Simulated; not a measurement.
Single-point calculation, with input and output: Al$_{16}$As$_{15}$Se (part 1 of 2)

System: Al$_{16}$As$_{15}$Se (defect cell, 32 atoms in the cell).
Method: DFT, PBE, plane waves, PAW, spin-polarised.

The structure derives from a Materials Project entry. Some settings of this run were made unusual or wrong on purpose.

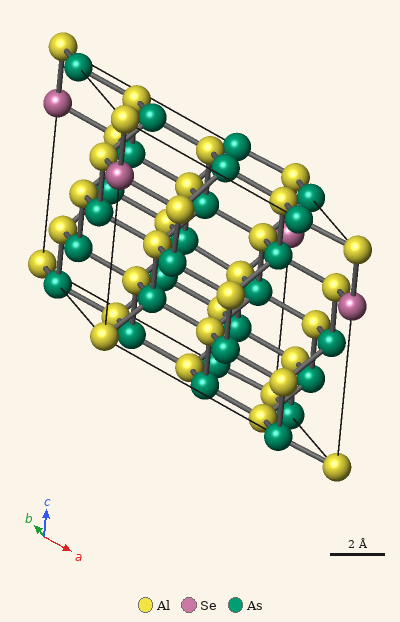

**Figure 1.** The input geometry (ball-and-stick view of the cell of the calculation, seen slightly off an axis). An atom can appear more than once, as a periodic image.

**Input file**
```yaml
crystal:
  lattice:
    - [-5.7279123196, 5.7279123196, -5.7279123196]
    - [-5.7279123196, -5.7279123196, 5.7279123196]
    - [5.7279123196, 5.7279123196, 5.7279123196]
  atoms:
    - { symbol: Al, position: [0.7403840008, 0.7404028192, 0.4902900186], spin: 0.2 }
    - { symbol: Al, position: [0.4995032612, -3.36562e-05, 0.4993279472] }
    - { symbol: Al, position: [0.4994280963, 0.749331225, 0.7496843604] }
    - { symbol: Al, position: [0.2503299599, 0.2503309058, 0.4996799567] }
    - { symbol: Al, position: [0.2596753932, 2.31054e-05, 0.7497999742], spin: 0.2 }
    - { symbol: Al, position: [0.2503667372, 0.749878571, 0.0002634267] }
    - { symbol: Al, position: [4.03384e-05, 0.499501181, 0.4993207288] }
    - { symbol: Al, position: [-1.07544e-05, 0.2594511021, 0.7497758221], spin: 0.2 }
    - { symbol: Al, position: [1.6253e-05, -7.7891e-06, 0.0093773487], spin: 0.2 }
    - { symbol: Al, position: [-9.72522e-05, 0.749297955, 0.2492718264] }
    - { symbol: Al, position: [0.749557783, 0.499398236, 0.7496500994] }
    - { symbol: Al, position: [0.7498661754, 0.2504202756, 0.0002900131] }
    - { symbol: Al, position: [0.7495247511, -5.28552e-05, 0.2491148221] }
    - { symbol: Al, position: [0.5005848017, 0.5005519016, -0.0001088549] }
    - { symbol: Al, position: [0.5003751463, 0.249755717, 0.2502262246] }
    - { symbol: Al, position: [0.2500731653, 0.5005306441, 0.2502509832] }
    - { symbol: Se, position: [-1.36977e-05, -9.5451e-05, 0.7497873412], spin: 0.2 }
    - { symbol: As, position: [0.748806407, 0.2488671269, 0.7498457667] }
    - { symbol: As, position: [0.7487232621, -0.0001004335, -0.0014910535] }
    - { symbol: As, position: [0.499971897, 0.4998062386, 0.7497043204] }
    - { symbol: As, position: [0.500024388, 0.2512052292, 0.001059581] }
    - { symbol: As, position: [0.499974885, -0.000184473, 0.2497444464] }
    - { symbol: As, position: [0.2489003399, 0.748788102, 0.7498246187] }
    - { symbol: As, position: [0.2512019817, 0.5000370754, 0.0009266343] }
    - { symbol: As, position: [0.251203918, 0.2512097384, 0.2498825881] }
    - { symbol: As, position: [0.248798675, -0.0001625002, 0.4985176721] }
    - { symbol: As, position: [-5.77307e-05, 0.7487677464, -0.0012815347] }
    - { symbol: As, position: [3.84947e-05, 0.499871953, 0.2497714469] }
    - { symbol: As, position: [-9.30122e-05, 0.2488493257, 0.4985556117] }
    - { symbol: As, position: [0.7511713794, 0.7511608361, 0.249803266] }
    - { symbol: As, position: [0.7510381406, 0.4997658451, 0.5006917786] }
    - { symbol: As, position: [0.4998671054, 0.7510488801, 0.500852081] }
  host:
    lattice:
      - [0.0, 2.8639561598, 2.8639561598]
      - [2.8639561598, 0.0, 2.8639561598]
      - [2.8639561598, 2.8639561598, 0.0]
    atoms:
      - { symbol: Al, position: [0.0, 0.0, 0.0] }
      - { symbol: As, position: [0.75, 0.75, 0.75] }
basis:
  ecutwfc: "120 eV"
  xc_grid: 2
kpoints:
  mp_grid: { grid: [2, 2, 2], shift: [0.5, 0.5, 0.5] }
hamiltonian:
  xc: pbe
scf:
  occupations: { method: gaussian, width: 0.01 }
  max_iter: 50
output:
  forces: true
  eigenvalues: true
magnetization:
  spin_polarized: true
```

Hardware: 4 threads of Arm Neoverse V2, 24 GiB of memory available, shared host.

Command:
```bash
dft run input.yaml --threads 4 --pin off --max-ram 10240MiB --backend cpu --events-out ev --progress --plain --runs-dir out
```

**The program's output**
```
Warning: basis.ecutwfc = 120 eV is below the records' recommended 420 eV, and the density's cutoff is lower with it unless basis.ecutrho_ratio is high enough to keep the records' density cutoff: compare with a run at a higher cutoff
Engine: dft, aarch64-unknown-linux-gnu
Pseudopotentials: kind: paw
Pseudopotential: Al, paw, valence charge 3, recommended cutoff 420 eV (normal), Al.paw
Pseudopotential: Se, paw, valence charge 16, recommended cutoff 420 eV (normal), Se.paw
Pseudopotential: As, paw, valence charge 15, recommended cutoff 420 eV (normal), As.paw
Functional definition: PBE
  parameter kappa = 0.804
  parameter beta = 0.06672455060314922
  exchange = pbe_x(kappa = kappa, mu = beta*pi^2/3)
  correlation = pbe_c(beta = beta)
Crystal: 32 atoms, lattice volume = 751.708 Å³
Basis set: ecut = 120 eV, 2243 PW (Γ), exchange–correlation on 72×72×72 points (8 copies of the dense FFT grid, shifted against one another)
Bands: 177, of which v1, the nominal top of the filled ones, is band 145 counted from 1 (144 counted from 0)
Symmetry: 1 space group operations
Space group: P1 (ITA 1), of the structure as read, at distance tolerance 9.1e-5 Å
Magnetic group: BNS 1.1 (UNI 1), of the structure as read, at distance tolerance 9.1e-5 Å
k-points: 4 of 8 (time reversal used)
Non-local potential: Al, projectors of the file, l = 0: 2, l = 1: 2, l = 2: 1
Non-local potential: Se, projectors of the file, l = 0: 2, l = 1: 2, l = 2: 3, l = 3: 1
Non-local potential: As, projectors of the file, l = 0: 2, l = 1: 2, l = 2: 3, l = 3: 1
PAW form: soft (Blöchl's): semilocal exchange-correlation on the pseudo side does not see the compensation charge
PAW one-centre angular grid: Al, 110 points (default); XC on 64 Gauss nodes
PAW one-centre angular grid: Se, 590 points (default); XC on 64 Gauss nodes
PAW one-centre angular grid: As, 590 points (default); XC on 64 Gauss nodes
Initial density: superposition of atomic densities (chi_scale 0.1, normalization cell, long waves kept (reshape's long-wave potential 0.28 eV rms))
Starting moments: Σ|m| = 1 μB on 5 of 32 sites
Initial wavefunctions: pseudopotential atomic-orbital guess
Functional: x = pbe(κ = 0.804, μ = 0.2195149727645171), c = pbe(β = 0.06672455060314922)
SCF iter   1: F=—  HF=-86255.480857 eV  |F-HF|=—  |Δ(HF+E_count)|=         —  Δρ=7.45e-2 (↑7.45e-2 ↓7.33e-2)  dr2=9.94e1  dr2_m=6.48e-2  M=0.500 μB ∫|m|=0.530 μB  β_m=0.30  ethr=3.10e-3  ⟨swp⟩=6.0  Hψ=4705  notcnv=0  defer=57
preconditioner: auto → Resta (q_TF=auto, 2.326 Å⁻¹)  ε∞=4.0  [insulator: Δε(μ)=0.027 eV  Ē_g=8.837 eV  σ=0.010 eV  W_gap=0.65  n_scr=140 (ndim 8)  ℏωp=15.4 eV  f_vac=0.034  D(μ)=38.66/eV (n_scr^D=368)  ε∞_Penn≈4.0]
spin=Collinear: Resta preconditioning applied to the charge; magnetization (m = ρ↑ − ρ↓) channel mixes plain (no charge-response kernel on spin).
SCF iter   2: F=—  HF=-86090.734873 eV  |F-HF|=—  |Δ(HF+E_count)|=    1.65e2  Δρ=5.11e-2 (↑5.11e-2 ↓5.03e-2)  dr2=4.48e1  dr2_m=3.23e-2  M=0.500 μB ∫|m|=0.526 μB  β_m=0.30  ethr=3.10e-3  ⟨swp⟩=2.8  Hψ=2858  notcnv=0  defer=202
SCF iter   3: F=—  HF=-85984.268601 eV  |F-HF|=—  |Δ(HF+E_count)|=    1.06e2  Δρ=2.09e-2 (↑2.09e-2 ↓2.01e-2)  dr2=1.49e1  dr2_m=1.50e-2  M=0.500 μB ∫|m|=0.505 μB  β_m=0.30  ethr=3.10e-3  ⟨swp⟩=3.8  Hψ=3426  notcnv=0  defer=202
SCF iter   4: F=—  HF=-85977.572346 eV  |F-HF|=—  |Δ(HF+E_count)|=    6.70e0  Δρ=6.86e-3 (↑6.37e-3 ↓6.86e-3)  dr2=8.29e-1  dr2_m=6.92e-3  M=0.500 μB ∫|m|=0.504 μB  β_m=0.30  ethr=3.10e-3  ⟨swp⟩=3.2  Hψ=2396  notcnv=0  defer=202
SCF iter   5: F=—  HF=-85977.004112 eV  |F-HF|=—  |Δ(HF+E_count)|=   5.68e-1  Δρ=1.95e-3 (↑1.84e-3 ↓1.95e-3)  dr2=1.21e-1  dr2_m=3.58e-3  M=0.500 μB ∫|m|=0.505 μB  β_m=0.30  ethr=2.87e-4  ⟨swp⟩=3.2  Hψ=2756  notcnv=0  defer=200
SCF iter   6: F=—  HF=-85977.004982 eV  |F-HF|=—  |Δ(HF+E_count)|=   8.70e-4  Δρ=7.17e-4 (↑7.10e-4 ↓7.17e-4)  dr2=1.69e-2  dr2_m=1.85e-3  M=0.500 μB ∫|m|=0.505 μB  β_m=0.30  ethr=4.19e-5  ⟨swp⟩=3.0  Hψ=1840  notcnv=0  defer=200
SCF iter   7: F=—  HF=-85977.001145 eV  |F-HF|=—  |Δ(HF+E_count)|=   3.84e-3  Δρ=4.62e-4 (↑4.48e-4 ↓4.62e-4)  dr2=4.32e-3  dr2_m=9.33e-4  M=0.500 μB ∫|m|=0.505 μB  β_m=0.30  ethr=5.85e-6  ⟨swp⟩=2.8  Hψ=1822  notcnv=0  defer=200
SCF iter   8: F=—  HF=-85977.002650 eV  |F-HF|=—  |Δ(HF+E_count)|=   1.51e-3  Δρ=2.91e-4 (↑2.87e-4 ↓2.91e-4)  dr2=4.49e-4  dr2_m=4.72e-4  M=0.500 μB ∫|m|=0.506 μB  β_m=0.30  ethr=1.50e-6  ⟨swp⟩=2.8  Hψ=1739  notcnv=0  defer=200
Mixer restart at iter 8: flushing history
spin-set hold released at iteration 8 (site moments contracting): the magnetisation degrees of freedom join the quasi-Newton model from the next iteration; the mixer history was flushed
SCF iter   9: F=—  HF=-85977.002872 eV  |F-HF|=—  |Δ(HF+E_count)|=   2.22e-4  Δρ=2.12e-4 (↑2.08e-4 ↓2.12e-4)  dr2=2.72e-4  dr2_m=2.43e-4  M=0.500 μB ∫|m|=0.506 μB  β_m=0.65  ethr=1.56e-7  ⟨swp⟩=2.0  Hψ=1676  notcnv=0  defer=200
SCF iter  10: F=—  HF=-85977.003369 eV  |F-HF|=—  |Δ(HF+E_count)|=   4.96e-4  Δρ=2.76e-5 (↑2.76e-5 ↓2.52e-5)  dr2=2.05e-5  dr2_m=1.64e-6  M=0.500 μB ∫|m|=0.507 μB  β_m=0.78  ethr=9.42e-8  ⟨swp⟩=2.0  Hψ=1774  notcnv=0  defer=200
SCF iter  11: F=—  HF=-85976.987792 eV  |F-HF|=—  |Δ(HF+E_count)|=   1.56e-2  Δρ=1.38e-5 (↑1.38e-5 ↓1.26e-5)  dr2=9.29e-6  dr2_m=1.14e-7  M=0.500 μB ∫|m|=0.507 μB  β_m=0.89  ethr=7.08e-9  ⟨swp⟩=2.2  Hψ=2476  notcnv=0  defer=200
SCF iter  12: F=—  HF=-85976.987797 eV  |F-HF|=—  |Δ(HF+E_count)|=   4.50e-6  Δρ=3.02e-6 (↑2.63e-6 ↓3.02e-6)  dr2=4.45e-7  dr2_m=9.16e-9  M=0.500 μB ∫|m|=0.507 μB  β_m=0.88  ethr=3.21e-9  ⟨swp⟩=2.0  Hψ=1728  notcnv=0  defer=200
SCF iter  13: F=—  HF=-85976.987797 eV  |F-HF|=—  |Δ(HF+E_count)|=   2.18e-8  Δρ=1.53e-6 (↑1.53e-6 ↓1.18e-6)  dr2=5.20e-8  dr2_m=4.15e-9  M=0.500 μB ∫|m|=0.507 μB  β_m=0.90  ethr=3.46e-11  ⟨swp⟩=12.0  Hψ=5428  notcnv=0
SCF iter  14: F=—  HF=-85976.987797 eV  |F-HF|=—  |Δ(HF+E_count)|=   2.50e-9  Δρ=4.47e-7 (↑4.47e-7 ↓4.46e-7)  dr2=8.65e-9  dr2_m=3.80e-10  M=0.500 μB ∫|m|=0.507 μB  β_m=0.94  ethr=1.80e-11  ⟨swp⟩=3.0  Hψ=3101  notcnv=0
SCF iter  15: F=-85976.987797 eV  HF=-85976.987797 eV  |F-HF|=2.91e-11  |Δ(HF+E_count)|=   1.40e-9  Δρ=1.24e-7 (↑1.24e-7 ↓9.42e-8)  dr2=4.63e-10  dr2_m=1.65e-11  M=0.500 μB ∫|m|=0.507 μB  ethr=2.99e-12  ⟨swp⟩=2.0  Hψ=2605  notcnv=0
SCF 1 converged in 15 iterations: F = -85976.987797 eV  dr2 = 4.63e-10
  greatest PAW one-centre occupation: 1.011 electrons in one spin orbital (limit 2), on the As atom at site 31 (counted from 0), in its partial waves of l = 2
```

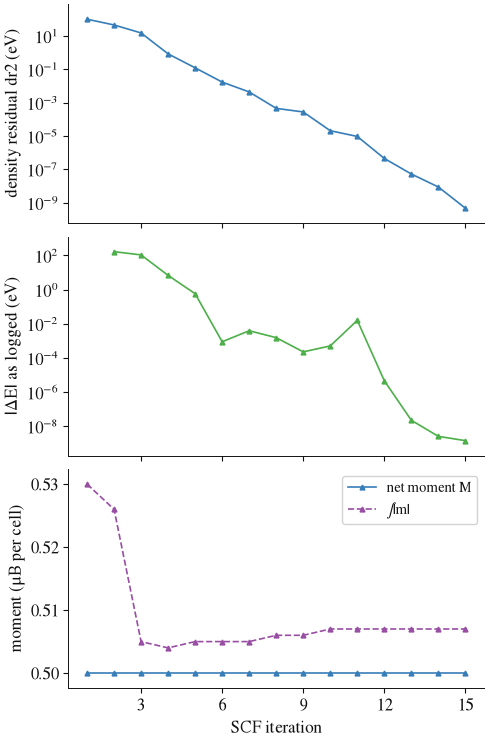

**Figure 2.** Convergence of the self-consistent field: density residual dr2, size of the energy change and magnetic moment against the SCF iteration. The residual falls at every step. The net moment stays at 0.5 μB per cell.

```
SCF converged after 15 iterations
Magnetization: 0.4999 μB (144.7499 up, 144.2501 down)
Absolute magnetization: 0.4951 μB (∫|ρ↑−ρ↓|, with the PAW one-centre terms)
Spin contamination: 0.0002 ħ² per cell (⟨S²⟩ above its minimum at these occupations)
Per-site moments (μB) at R_I (Å): [(0.011535423806224666, 1.0140545076789051), (0.00524860847769477, 1.0212658749771537), (0.005239981688993485, 1.0212873484945555), (0.005226796811052943, 1.0212959515926592), (0.011509966722225434, 1.0141180227859108), (0.005231288557282264, 1.0212348672150184), (0.005241409048338685, 1.021266231327954), (0.011540281922030328, 1.0143131514248938), (0.011506451492151593, 1.014275724481458), (0.0052460517498268975, 1.021201300619512), (0.005224796159266129, 1.0213776340480099), (0.005256106205117062, 1.0212667948792726), (0.005247731849304076, 1.0213401316763508), (0.005246388528294895, 1.0212794962614478), (0.005246735493731479, 1.0212150746834305), (0.005252149771395816, 1.021223390582405), (0.012621996664412173, 1.062123142558264), (0.009940913045540645, 1.0144325686699733), (0.009949371411726153, 1.014305678166493), (0.012094308890661359, 1.0219339199061932), (0.009961957507320464, 1.0141402193183588), (0.012089892433745988, 1.0216602086481903), (0.009934605869705739, 1.0143501189386992), (0.009959065336238353, 1.0143131514248938), (0.009938693063201205, 1.014275724481458), (0.009945677987835582, 1.0141180227859108), (0.00995428555238734, 1.014304962204954), (0.01208929462513688, 1.0216258962508857), (0.009961891235677407, 1.0143446146411912), (0.009941226861626457, 1.0144173816898947), (0.009953792944755279, 1.0143265442178204), (0.009962390015339736, 1.0140545076789051)]
Free energy (F): -85976.987797 eV
Harris-Foulkes:  -85976.987797 eV  (|F-HF|=2.91e-11)
Internal energy: -85976.985867 eV  (E = F + TS)
E sigma→0 (E₀):  -85976.986832 eV
Entropy (-TS):   -0.001930 eV (-0.060 meV/atom)
Fermi energy:    7.788784 eV
--- Per-component energies (eV) ---
  E_band       = -6703.763936
  E_kinetic    = 3012.458557
  E_local      = -34374.305725  (includes V_loc(G=0)·N_el)
  E_nonlocal   = -8576.067368
  E_hartree    = 17752.636960
  E_xc         = -2185.445176
  E_vxc        = -2067.132353  (∫ρ·V_xc dr)
  E_paw        = -38395.948891  (= ΣΔE_a)
  E_vpaw       = -204.748539  (= ΣTr[D̂ρ^β])
  E_aug_tail   = 0.757931  (compensation charges beyond the density's cutoff)
  E_ewald      = -23211.072155
  E_smearing   = -0.001930  (= −TS)
  E_closure    = -0.000000  (closes the sum)
  Σ components = -85976.987797   (vs F -85976.987797, Δ=0.00e0)
```

Run time: the run behind this (32 atoms in its input) needed 14 s on 4 threads of Arm Neoverse V2. The machine was shared, and the program was a development build.
